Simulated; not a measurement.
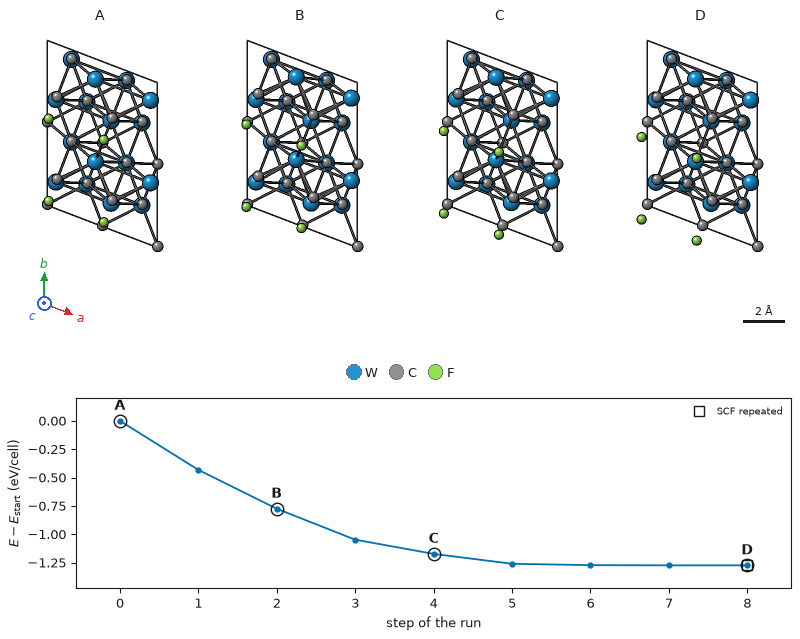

Frames of a constrained relaxation of a slab of composition W4C4F (cut from the P-6m2 phase), marked on the history of the run. The picture is a ball-and-stick view of the 2 × 2 repeat of the cell, outlined in the plane, without the vacuum, seen along the c axis.

Case: F put at a bridge C-W site. The slab is the (1 0 1) face of WC with F on it. 4 atoms are held fixed.

Method: DFT PBEsol, scalar-relativistic, plane waves, PAW. Set-up: plane-wave cutoff 420 eV; k-point mesh 11 × 8 × 1; occupations gaussian; smearing width 0.1 eV; no spin polarisation; dipole correction; atoms relaxed in a fixed cell; force threshold 0.03 eV/Å; at most 70 steps.

Q: What happens along the run?

A: The atom that moves furthest is the F atom (0.97 Å at 83° to the normal (+c side)). Largest moves by element: F 0.97 Å, W 0.16 Å, C 0.10 Å. The cell stays as it was. Near-neighbour distances that change, for instance: F–W 2.204 → 1.853 Å, W–W 2.854 → 2.982 Å, W–W 2.832 → 2.932 Å, C–W 2.189 → 2.277 Å. Bond angles that change, for instance: W–C–W 85.2° → 92.3°, W–C–W 79.0° → 85.3°, W–C–W 82.9° → 79.0°. After 7 accepted moves (8 points after the start) the energy has fallen by 1.274 eV per cell of the calculation. Largest force component: 2 eV/Å at the start, 0.029 eV/Å at the end. 1 step only repeated the SCF at the same geometry. The run took 5 min on 2 threads of Intel(R) Xeon(R) Platinum 8259CL CPU @ 2.50GHz (Skylake/Cascade Lake) (shared host), peak memory 0.91 GiB. From step 0 to 2: the F atom moves most (0.32 Å), energy −0.775 eV per cell of the calculation. From step 2 to 4: the F atom moves most (0.39 Å), energy −0.398 eV per cell of the calculation. From step 4 to 8: the F atom moves most (0.32 Å), energy −0.101 eV per cell of the calculation.

Limits of the set-up: the cell has an odd number of electrons but was run without spin polarisation; the periodic images lie only 2.9 Å apart, so the values are limited by the cell's size.
